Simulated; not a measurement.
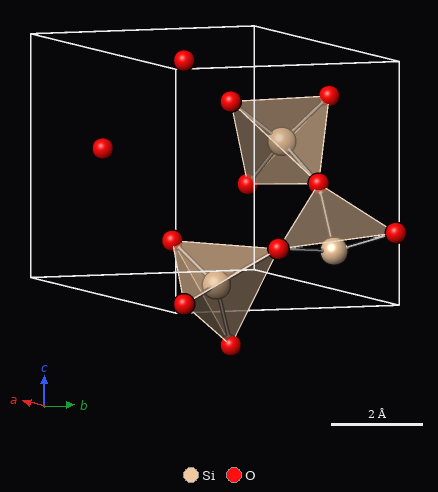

The structure as given in the input (polyhedral view of the cell of the calculation, seen at an oblique angle; polyhedra are completed across the faces of the cell). An atom can appear more than once, as a periodic image.

Run report: SiO₂, geometry relaxation (part 1 of 3)

- system: SiO₂ (9 atoms in the cell)
- method: DFT PBE, scalar-relativistic, plane waves, PAW, no spin polarisation

The structure derives from an entry of the Crystallography Open Database. It belongs to a series of runs on one base structure; here: atom 1 moved 1.20 A; relaxed back.

### The input
```yaml
crystal:
  lattice:
    - [5.020140861, 0.0, 0.0]
    - [-2.5100704305, 4.3475695162, 0.0]
    - [0.0, 0.0, 5.5089608471]
  atoms:
    - { symbol: Si, position: [0.3342499563, -0.0750258791, 0.1756232906] }
    - { symbol: Si, position: [1.0177831103, 0.4858930734, 0.686380422] }
    - { symbol: Si, position: [0.5412682718, 0.5328633964, 0.0197137553] }
    - { symbol: O, position: [0.4322447209, 0.2651543468, 0.2251538203] }
    - { symbol: O, position: [0.7620069984, 0.1680637337, 0.5584871536] }
    - { symbol: O, position: [0.8590976115, 0.5949166243, 0.891820487] }
    - { symbol: O, position: [0.2735592221, 0.4238398455, 0.8142736904] }
    - { symbol: O, position: [0.176468609, 0.753602123, 0.480940357] }
    - { symbol: O, position: [0.6033214996, 0.8506927361, 0.1476070237] }
basis:
  ecutwfc: 420
kpoints:
  mp_grid: { grid: [6, 6, 4] }
hamiltonian:
  xc: pbe
scf:
  occupations: { method: gaussian, width: 0.05 }
output:
  forces: true
  stress: true
  eigenvalues: true
relax:
  adjacent_minimum: "off"
  f_tol: 0.01
  max_steps: 80
```

Launched with:
```bash
dft run input.yaml --threads 2 --pin off --max-ram 5120MiB --backend cpu --events-out ev --progress --plain --runs-dir out
```

### The program's output
```
Warning: output.stress: scf.convergence.dr2_threshold = 1e-7 eV (the SCF's general default) is looser than the 9e-10 eV advised for a printed stress (1e-10 eV for each atom of the cell: 9). What an SCF threshold leaves in a stress goes as its square root, and in the free energy as the threshold itself, and one threshold admits the most on a small cell: of the crystals measured, under no hybrid functional and no lock of the moments, on runs that ended without the residual-converged pass, on stresses that held no estimate of that error, the worst erred by over 100 MPa in a component at 1e-7 eV an atom and by under 5 at 1e-10. Every solve of this run answers to scf.convergence.dr2_threshold, and the tensor of one is reported: a single SCF on the reported geometry and on this run's grids (its basis.xc_grid and basis.ecutrho_ratio typed), with scf.convergence.dr2_threshold at 9e-10 eV or tighter, prints it and tightens no other solve. Else set scf.convergence.dr2_threshold to 9e-10 eV or tighter. The threshold is an SCF's pass mark: one that does not reach it within its budget of iterations ends unconverged, or closes short of it on a stop that the run arms, and scf.convergence.dr2_threshold's page says what that costs each kind of run
Engine: dft, x86_64-unknown-linux-gnu
Pseudopotentials: kind: paw
Pseudopotential: Si, paw, valence charge 4, recommended cutoff 420 eV (normal), Si.paw
Pseudopotential: O, paw, valence charge 6, recommended cutoff 420 eV (normal), O.paw
Functional definition: PBE
  parameter kappa = 0.804
  parameter beta = 0.06672455060314922
  exchange = pbe_x(kappa = kappa, mu = beta*pi^2/3)
  correlation = pbe_c(beta = beta)
Crystal: 9 atoms, lattice volume = 120.235 Å³
Basis set: ecut = 420 eV, 2365 PW (Γ), exchange–correlation on 72×72×80 points (8 copies of the dense FFT grid, shifted against one another)
Bands: 33, of which v1, the nominal top of the filled ones, is band 24 counted from 1 (23 counted from 0)
Symmetry: 1 space group operations
Space group: P1 (ITA 1), of the structure as read, at distance tolerance 4.9e-5 Å
k-points: 76 of 144 (time reversal used)
Non-local potential: Si, projectors of the file, l = 0: 2, l = 1: 2, l = 2: 2
Non-local potential: O, projectors of the file, l = 0: 2, l = 1: 2, l = 2: 1
PAW form: soft (Blöchl's): semilocal exchange-correlation on the pseudo side does not see the compensation charge
PAW one-centre angular grid: Si, 110 points (default); XC on 64 Gauss nodes
PAW one-centre angular grid: O, 110 points (default); XC on 64 Gauss nodes
Initial density: superposition of atomic densities (neutral atoms: chi_scale 0, normalization atom), corrected by the library's trained network
Initial wavefunctions: pseudopotential atomic-orbital guess
Functional: x = pbe(κ = 0.804, μ = 0.2195149727645171), c = pbe(β = 0.06672455060314922)
SCF iter   1: F=—  HF=-5315.540670 eV  |F-HF|=—  |Δ(HF+E_count)|=         —  Δρ=1.33e-2  dr2=2.94e-1  ethr=1.77e-3  ⟨swp⟩=6.3  Hψ=13489  notcnv=0  defer=152
preconditioner: auto → Resta (q_TF=auto, 2.341 Å⁻¹)  ε∞=3.4  [insulator: Δε(μ)=0.256 eV  Ē_g=15.169 eV  σ=0.050 eV  W_gap=1.00  n_scr=22 (ndim 8)  ℏωp=23.5 eV  f_vac=0.107  D(μ)=0.00/eV (n_scr^D=0)  ε∞_Penn≈3.4]
SCF iter   2: F=—  HF=-5315.621711 eV  |F-HF|=—  |Δ(HF+E_count)|=   8.10e-2  Δρ=3.97e-2  dr2=2.99e0  ethr=6.12e-4  ⟨swp⟩=2.4  Hψ=4993  notcnv=0  defer=296  recentre
preconditioner: auto → LDOS  [metal: Δε(μ)=0.044 eV  Ē_g=15.110 eV  σ=0.050 eV  W_gap=0.46  n_scr=22 (ndim 8)  ℏωp=23.5 eV  f_vac=0.109  D(μ)=3.92/eV (n_scr^D=22)  β→1.0]
SCF iter   3: F=—  HF=-5315.525747 eV  |F-HF|=—  |Δ(HF+E_count)|=   9.60e-2  Δρ=9.99e-3  dr2=1.75e-1  ethr=6.12e-4  ⟨swp⟩=2.1  Hψ=4055  notcnv=0  defer=296
SCF iter   4: F=—  HF=-5315.506611 eV  |F-HF|=—  |Δ(HF+E_count)|=   1.91e-2  Δρ=3.20e-3  dr2=1.42e-2  ethr=3.64e-4  ⟨swp⟩=1.0  Hψ=3119  notcnv=0  defer=285
SCF iter   5: F=—  HF=-5315.506697 eV  |F-HF|=—  |Δ(HF+E_count)|=   8.55e-5  Δρ=3.81e-3  dr2=2.95e-2  ethr=2.96e-5  ⟨swp⟩=2.8  Hψ=3757  notcnv=0  defer=293
SCF iter   6: F=—  HF=-5315.504815 eV  |F-HF|=—  |Δ(HF+E_count)|=   1.88e-3  Δρ=8.56e-4  dr2=1.43e-3  ethr=2.96e-5  ⟨swp⟩=1.0  Hψ=2215  notcnv=0  defer=293
SCF iter   7: F=—  HF=-5315.504743 eV  |F-HF|=—  |Δ(HF+E_count)|=   7.18e-5  Δρ=2.98e-4  dr2=1.89e-4  ethr=2.97e-6  ⟨swp⟩=1.0  Hψ=2217  notcnv=0  defer=293
SCF iter   8: F=—  HF=-5315.504733 eV  |F-HF|=—  |Δ(HF+E_count)|=   1.03e-5  Δρ=4.55e-5  dr2=2.87e-6  ethr=3.94e-7  ⟨swp⟩=1.0  Hψ=2218  notcnv=0  defer=293
SCF iter   9: F=—  HF=-5315.504733 eV  |F-HF|=—  |Δ(HF+E_count)|=   3.09e-7  Δρ=4.49e-5  dr2=3.28e-6  ethr=5.21e-9  ⟨swp⟩=12.6  Hψ=12901  notcnv=0
SCF iter  10: F=-5315.504733 eV  HF=-5315.504733 eV  |F-HF|=8.31e-9  |Δ(HF+E_count)|=   2.18e-7  Δρ=5.04e-6  dr2=2.31e-8  ethr=5.21e-9  ⟨swp⟩=3.1  Hψ=8162  notcnv=0
SCF 1 converged in 10 iterations: F = -5315.504733 eV  dr2 = 2.31e-8
  greatest PAW one-centre occupation: 0.875 electrons in one spin orbital (limit 2), on the O atom at site 3 (counted from 0), in its partial waves of l = 0
relax step   1: F+E_penalty+E_count = -5315.50473293 eV  Δ(F+E_penalty+E_count) = +0.000e0 eV  max|allowed force component| = 6.425e0 eV/Å  Δτ_max = 0.0000 Å  (10 SCF iters, dr2 threshold 2.50e-6 eV, accepted)
Initial density: handed on by an earlier stage of this run
Initial wavefunctions: those handed on with the density
iter 1 solved again at ethr=8.64e-4 eV; its pass at ethr=3.10e-3 eV (dr2=4.15e-1 eV) is discarded
SCF iter   1: F=—  HF=-5316.957785 eV  |F-HF|=—  |Δ(HF+E_count)|=         —  Δρ=1.71e-2  dr2=4.06e-1  ethr=8.64e-4  ⟨swp⟩=1.0  Hψ=10605  notcnv=0  defer=293
preconditioner: auto → Resta (q_TF=auto, 2.341 Å⁻¹)  ε∞=3.3  [insulator: Δε(μ)=0.615 eV  Ē_g=15.331 eV  σ=0.050 eV  W_gap=1.00  n_scr=22 (ndim 8)  ℏωp=23.5 eV  f_vac=0.104  D(μ)=0.00/eV (n_scr^D=0)  ε∞_Penn≈3.3]
SCF iter   2: F=—  HF=-5316.913691 eV  |F-HF|=—  |Δ(HF+E_count)|=   4.41e-2  Δρ=1.65e-2  dr2=3.45e-1  ethr=8.46e-4  ⟨swp⟩=2.4  Hψ=4021  notcnv=0  defer=293
SCF iter   3: F=—  HF=-5316.885501 eV  |F-HF|=—  |Δ(HF+E_count)|=   2.82e-2  Δρ=6.42e-3  dr2=6.11e-2  ethr=7.18e-4  ⟨swp⟩=2.0  Hψ=3640  notcnv=0  defer=307
SCF iter   4: F=—  HF=-5316.875551 eV  |F-HF|=—  |Δ(HF+E_count)|=   9.95e-3  Δρ=1.93e-3  dr2=3.39e-3  ethr=1.27e-4  ⟨swp⟩=2.0  Hψ=2805  notcnv=0  defer=307
SCF iter   5: F=—  HF=-5316.875361 eV  |F-HF|=—  |Δ(HF+E_count)|=   1.89e-4  Δρ=8.76e-4  dr2=1.24e-3  ethr=7.07e-6  ⟨swp⟩=2.4  Hψ=3620  notcnv=0  defer=307
SCF iter   6: F=—  HF=-5316.875321 eV  |F-HF|=—  |Δ(HF+E_count)|=   3.97e-5  Δρ=2.65e-4  dr2=9.27e-5  ethr=2.08e-7  ⟨swp⟩=13.1  Hψ=16161  notcnv=0
SCF iter   7: F=—  HF=-5316.875340 eV  |F-HF|=—  |Δ(HF+E_count)|=   1.88e-5  Δρ=1.45e-4  dr2=3.65e-5  ethr=1.93e-7  ⟨swp⟩=6.9  Hψ=10631  notcnv=0
SCF iter   8: F=-5316.875341 eV  HF=-5316.875341 eV  |F-HF|=3.86e-7  |Δ(HF+E_count)|=   9.16e-7  Δρ=5.35e-5  dr2=3.10e-6  ethr=7.60e-8  ⟨swp⟩=6.2  Hψ=10158  notcnv=0
SCF 2 converged in 8 iterations: F = -5316.875341 eV  dr2 = 3.10e-6
  greatest PAW one-centre occupation: 0.872 electrons in one spin orbital (limit 2), on the O atom at site 3 (counted from 0), in its partial waves of l = 0
relax step   2: F+E_penalty+E_count = -5316.87534077 eV  Δ(F+E_penalty+E_count) = -1.371e0 eV  max|allowed force component| = 6.067e0 eV/Å  Δτ_max = 0.1324 Å  (8 SCF iters, dr2 threshold 1.00e-4 eV, accepted)
iter 1 solved again at ethr=8.65e-4 eV; its pass at ethr=3.10e-3 eV (dr2=4.15e-1 eV) is discarded
SCF iter   1: F=—  HF=-5318.331441 eV  |F-HF|=—  |Δ(HF+E_count)|=         —  Δρ=2.25e-2  dr2=4.25e-1  ethr=8.65e-4  ⟨swp⟩=1.0  Hψ=12315  notcnv=0  defer=190
preconditioner: auto → Resta (q_TF=auto, 2.341 Å⁻¹)  ε∞=3.3  [insulator: Δε(μ)=1.627 eV  Ē_g=15.636 eV  σ=0.050 eV  W_gap=1.00  n_scr=22 (ndim 8)  ℏωp=23.5 eV  f_vac=0.107  D(μ)=0.00/eV (n_scr^D=0)  ε∞_Penn≈3.3]
SCF iter   2: F=—  HF=-5318.210442 eV  |F-HF|=—  |Δ(HF+E_count)|=   1.21e-1  Δρ=9.23e-3  dr2=7.76e-2  ethr=8.65e-4  ⟨swp⟩=2.5  Hψ=4150  notcnv=0  defer=190
SCF iter   3: F=—  HF=-5318.192595 eV  |F-HF|=—  |Δ(HF+E_count)|=   1.78e-2  Δρ=4.27e-3  dr2=1.83e-2  ethr=1.62e-4  ⟨swp⟩=3.1  Hψ=4869  notcnv=0  defer=265
SCF iter   4: F=—  HF=-5318.190072 eV  |F-HF|=—  |Δ(HF+E_count)|=   2.52e-3  Δρ=1.24e-3  dr2=1.86e-3  ethr=3.81e-5  ⟨swp⟩=2.0  Hψ=3965  notcnv=0  defer=265
SCF iter   5: F=—  HF=-5318.190305 eV  |F-HF|=—  |Δ(HF+E_count)|=   2.33e-4  Δρ=7.32e-4  dr2=5.95e-4  ethr=3.88e-6  ⟨swp⟩=2.0  Hψ=3839  notcnv=0  defer=265
SCF iter   6: F=—  HF=-5318.190264 eV  |F-HF|=—  |Δ(HF+E_count)|=   4.07e-5  Δρ=1.41e-4  dr2=2.25e-5  ethr=2.08e-7  ⟨swp⟩=12.0  Hψ=15031  notcnv=0
SCF iter   7: F=—  HF=-5318.190283 eV  |F-HF|=—  |Δ(HF+E_count)|=   1.89e-5  Δρ=1.01e-4  dr2=8.77e-6  ethr=4.69e-8  ⟨swp⟩=7.0  Hψ=10922  notcnv=0
SCF iter   8: F=-5318.190283 eV  HF=-5318.190283 eV  |F-HF|=3.81e-7  |Δ(HF+E_count)|=   2.19e-8  Δρ=1.56e-5  dr2=3.21e-7  ethr=1.83e-8  ⟨swp⟩=6.0  Hψ=9790  notcnv=0
SCF 3 converged in 8 iterations: F = -5318.190283 eV  dr2 = 3.21e-7
  greatest PAW one-centre occupation: 0.869 electrons in one spin orbital (limit 2), on the O atom at site 4 (counted from 0), in its partial waves of l = 0
relax step   3: F+E_penalty+E_count = -5318.19028343 eV  Δ(F+E_penalty+E_count) = -1.315e0 eV  max|allowed force component| = 2.762e0 eV/Å  Δτ_max = 0.1949 Å  (8 SCF iters, dr2 threshold 1.00e-4 eV, accepted)
iter 1 solved again at ethr=4.51e-4 eV; its pass at ethr=3.10e-3 eV (dr2=2.17e-1 eV) is discarded
SCF iter   1: F=—  HF=-5319.116418 eV  |F-HF|=—  |Δ(HF+E_count)|=         —  Δρ=1.50e-2  dr2=2.15e-1  ethr=4.51e-4  ⟨swp⟩=1.0  Hψ=12244  notcnv=0  defer=203
preconditioner: auto → Resta (q_TF=auto, 2.341 Å⁻¹)  ε∞=3.2  [insulator: Δε(μ)=2.519 eV  Ē_g=15.763 eV  σ=0.050 eV  W_gap=1.00  n_scr=22 (ndim 8)  ℏωp=23.5 eV  f_vac=0.115  D(μ)=0.00/eV (n_scr^D=0)  ε∞_Penn≈3.2]
SCF iter   2: F=—  HF=-5319.076876 eV  |F-HF|=—  |Δ(HF+E_count)|=   3.95e-2  Δρ=7.90e-3  dr2=5.41e-2  ethr=4.48e-4  ⟨swp⟩=3.3  Hψ=4217  notcnv=0  defer=203
SCF iter   3: F=—  HF=-5319.071936 eV  |F-HF|=—  |Δ(HF+E_count)|=   4.94e-3  Δρ=3.34e-3  dr2=1.36e-2  ethr=1.13e-4  ⟨swp⟩=2.0  Hψ=5040  notcnv=0  defer=210
SCF iter   4: F=—  HF=-5319.070102 eV  |F-HF|=—  |Δ(HF+E_count)|=   1.83e-3  Δρ=9.49e-4  dr2=1.11e-3  ethr=2.83e-5  ⟨swp⟩=2.1  Hψ=3896  notcnv=0  defer=210
SCF iter   5: F=—  HF=-5319.070272 eV  |F-HF|=—  |Δ(HF+E_count)|=   1.70e-4  Δρ=5.33e-4  dr2=3.26e-4  ethr=2.31e-6  ⟨swp⟩=2.0  Hψ=3742  notcnv=0  defer=210
SCF iter   6: F=—  HF=-5319.070271 eV  |F-HF|=—  |Δ(HF+E_count)|=   7.47e-7  Δρ=1.11e-4  dr2=1.26e-5  ethr=2.08e-7  ⟨swp⟩=12.0  Hψ=14754  notcnv=0
SCF iter   7: F=-5319.070284 eV  HF=-5319.070286 eV  |F-HF|=2.02e-6  |Δ(HF+E_count)|=   1.46e-5  Δρ=7.09e-5  dr2=4.62e-6  ethr=2.63e-8  ⟨swp⟩=6.7  Hψ=10484  notcnv=0
SCF 4 converged in 7 iterations: F = -5319.070284 eV  dr2 = 4.62e-6
  greatest PAW one-centre occupation: 0.866 electrons in one spin orbital (limit 2), on the O atom at site 8 (counted from 0), in its partial waves of l = 0
relax step   4: F+E_penalty+E_count = -5319.07028379 eV  Δ(F+E_penalty+E_count) = -8.800e-1 eV  max|allowed force component| = 3.741e0 eV/Å  Δτ_max = 0.2000 Å  (7 SCF iters, dr2 threshold 1.00e-4 eV, accepted)
iter 1 solved again at ethr=3.97e-4 eV; its pass at ethr=3.10e-3 eV (dr2=1.90e-1 eV) is discarded
SCF iter   1: F=—  HF=-5320.158311 eV  |F-HF|=—  |Δ(HF+E_count)|=         —  Δρ=1.30e-2  dr2=1.90e-1  ethr=3.97e-4  ⟨swp⟩=1.3  Hψ=12429  notcnv=0  defer=167
preconditioner: auto → Resta (q_TF=auto, 2.341 Å⁻¹)  ε∞=3.2  [insulator: Δε(μ)=3.826 eV  Ē_g=15.919 eV  σ=0.050 eV  W_gap=1.00  n_scr=22 (ndim 8)  ℏωp=23.5 eV  f_vac=0.119  D(μ)=0.00/eV (n_scr^D=0)  ε∞_Penn≈3.2]
SCF iter   2: F=—  HF=-5320.125914 eV  |F-HF|=—  |Δ(HF+E_count)|=   3.24e-2  Δρ=7.36e-3  dr2=5.42e-2  ethr=3.95e-4  ⟨swp⟩=3.5  Hψ=4102  notcnv=0  defer=167
SCF iter   3: F=—  HF=-5320.122517 eV  |F-HF|=—  |Δ(HF+E_count)|=   3.40e-3  Δρ=3.61e-3  dr2=1.71e-2  ethr=1.13e-4  ⟨swp⟩=2.1  Hψ=5072  notcnv=0  defer=183
SCF iter   4: F=—  HF=-5320.119755 eV  |F-HF|=—  |Δ(HF+E_count)|=   2.76e-3  Δρ=8.69e-4  dr2=9.96e-4  ethr=3.56e-5  ⟨swp⟩=2.0  Hψ=3815  notcnv=0  defer=183
SCF iter   5: F=—  HF=-5320.120018 eV  |F-HF|=—  |Δ(HF+E_count)|=   2.63e-4  Δρ=5.18e-4  dr2=2.55e-4  ethr=2.07e-6  ⟨swp⟩=2.0  Hψ=3798  notcnv=0  defer=183
SCF iter   6: F=-5320.120014 eV  HF=-5320.120003 eV  |F-HF|=1.05e-5  |Δ(HF+E_count)|=   1.45e-5  Δρ=9.61e-5  dr2=9.62e-6  ethr=2.08e-7  ⟨swp⟩=11.7  Hψ=14697  notcnv=0
SCF 5 converged in 6 iterations: F = -5320.120014 eV  dr2 = 9.62e-6
  greatest PAW one-centre occupation: 0.864 electrons in one spin orbital (limit 2), on the O atom at site 7 (counted from 0), in its partial waves of l = 0
relax step   5: F+E_penalty+E_count = -5320.12001361 eV  Δ(F+E_penalty+E_count) = -1.050e0 eV  max|allowed force component| = 4.078e0 eV/Å  Δτ_max = 0.1977 Å  (6 SCF iters, dr2 threshold 1.00e-4 eV, accepted)
iter 1 solved again at ethr=3.23e-4 eV; its pass at ethr=3.10e-3 eV (dr2=1.55e-1 eV) is discarded
SCF iter   1: F=—  HF=-5321.265720 eV  |F-HF|=—  |Δ(HF+E_count)|=         —  Δρ=1.24e-2  dr2=1.57e-1  ethr=3.23e-4  ⟨swp⟩=1.2  Hψ=12771  notcnv=0  defer=157
preconditioner: auto → Resta (q_TF=auto, 2.341 Å⁻¹)  ε∞=3.1  [insulator: Δε(μ)=5.003 eV  Ē_g=16.208 eV  σ=0.050 eV  W_gap=1.00  n_scr=22 (ndim 8)  ℏωp=23.5 eV  f_vac=0.130  D(μ)=0.00/eV (n_scr^D=0)  ε∞_Penn≈3.1]
SCF iter   2: F=—  HF=-5321.242637 eV  |F-HF|=—  |Δ(HF+E_count)|=   2.31e-2  Δρ=6.80e-3  dr2=4.61e-2  ethr=3.23e-4  ⟨swp⟩=3.7  Hψ=4265  notcnv=0  defer=157
SCF iter   3: F=—  HF=-5321.242831 eV  |F-HF|=—  |Δ(HF+E_count)|=   1.95e-4  Δρ=2.99e-3  dr2=9.54e-3  ethr=9.60e-5  ⟨swp⟩=2.1  Hψ=4326  notcnv=0  defer=158
SCF iter   4: F=—  HF=-5321.241395 eV  |F-HF|=—  |Δ(HF+E_count)|=   1.44e-3  Δρ=7.15e-4  dr2=7.32e-4  ethr=1.99e-5  ⟨swp⟩=2.0  Hψ=4050  notcnv=0  defer=160
SCF iter   5: F=—  HF=-5321.241641 eV  |F-HF|=—  |Δ(HF+E_count)|=   2.46e-4  Δρ=4.00e-4  dr2=1.44e-4  ethr=1.52e-6  ⟨swp⟩=2.0  Hψ=3914  notcnv=0  defer=160
SCF iter   6: F=-5321.241634 eV  HF=-5321.241627 eV  |F-HF|=7.05e-6  |Δ(HF+E_count)|=   1.39e-5  Δρ=8.48e-5  dr2=8.32e-6  ethr=2.08e-7  ⟨swp⟩=11.1  Hψ=14487  notcnv=0
SCF 6 converged in 6 iterations: F = -5321.241634 eV  dr2 = 8.32e-6
  greatest PAW one-centre occupation: 0.863 electrons in one spin orbital (limit 2), on the O atom at site 7 (counted from 0), in its partial waves of l = 0
relax step   6: F+E_penalty+E_count = -5321.24163408 eV  Δ(F+E_penalty+E_count) = -1.122e0 eV  max|allowed force component| = 3.496e0 eV/Å  Δτ_max = 0.2000 Å  (6 SCF iters, dr2 threshold 1.00e-4 eV, accepted)
iter 1 solved again at ethr=6.15e-4 eV; its pass at ethr=3.10e-3 eV (dr2=2.95e-1 eV) is discarded
SCF iter   1: F=—  HF=-5322.290435 eV  |F-HF|=—  |Δ(HF+E_count)|=         —  Δρ=1.92e-2  dr2=2.96e-1  ethr=6.15e-4  ⟨swp⟩=1.0  Hψ=14130  notcnv=0  defer=157
preconditioner: auto → Resta (q_TF=auto, 2.341 Å⁻¹)  ε∞=3.0  [insulator: Δε(μ)=5.651 eV  Ē_g=16.629 eV  σ=0.050 eV  W_gap=1.00  n_scr=22 (ndim 8)  ℏωp=23.5 eV  f_vac=0.142  D(μ)=0.00/eV (n_scr^D=0)  ε∞_Penn≈3.0]
SCF iter   2: F=—  HF=-5322.217886 eV  |F-HF|=—  |Δ(HF+E_count)|=   7.25e-2  Δρ=8.78e-3  dr2=6.91e-2  ethr=6.15e-4  ⟨swp⟩=3.0  Hψ=4389  notcnv=0  defer=157
SCF iter   3: F=—  HF=-5322.206803 eV  |F-HF|=—  |Δ(HF+E_count)|=   1.11e-2  Δρ=3.40e-3  dr2=1.08e-2  ethr=1.44e-4  ⟨swp⟩=2.2  Hψ=4260  notcnv=0  defer=164
SCF iter   4: F=—  HF=-5322.205545 eV  |F-HF|=—  |Δ(HF+E_count)|=   1.26e-3  Δρ=8.09e-4  dr2=7.82e-4  ethr=2.25e-5  ⟨swp⟩=2.0  Hψ=4094  notcnv=0  defer=164
SCF iter   5: F=—  HF=-5322.205941 eV  |F-HF|=—  |Δ(HF+E_count)|=   3.95e-4  Δρ=3.78e-4  dr2=1.25e-4  ethr=1.63e-6  ⟨swp⟩=2.1  Hψ=3691  notcnv=0  defer=164
SCF iter   6: F=—  HF=-5322.205945 eV  |F-HF|=—  |Δ(HF+E_count)|=   4.44e-6  Δρ=1.03e-4  dr2=9.51e-6  ethr=2.08e-7  ⟨swp⟩=11.0  Hψ=14276  notcnv=0
SCF iter   7: F=-5322.205957 eV  HF=-5322.205957 eV  |F-HF|=3.29e-7  |Δ(HF+E_count)|=   1.17e-5  Δρ=2.56e-5  dr2=6.69e-7  ethr=1.98e-8  ⟨swp⟩=6.3  Hψ=9368  notcnv=0
SCF 7 converged in 7 iterations: F = -5322.205957 eV  dr2 = 6.69e-7
  greatest PAW one-centre occupation: 0.861 electrons in one spin orbital (limit 2), on the O atom at site 4 (counted from 0), in its partial waves of l = 0
relax step   7: F+E_penalty+E_count = -5322.20595704 eV  Δ(F+E_penalty+E_count) = -9.643e-1 eV  max|allowed force component| = 3.393e-1 eV/Å  Δτ_max = 0.2000 Å  (7 SCF iters, dr2 threshold 1.00e-4 eV, accepted)
iter 1 solved again at ethr=1.08e-3 eV; its pass at ethr=3.10e-3 eV (dr2=5.19e-1 eV) is discarded
```

The PBE relaxation behind this (9 atoms in its input) took 81 s on 2 threads of Intel Xeon 6975P-C (Granite Rapids), with a peak memory of 0.55 GiB. The host was shared, and the program was a development build.
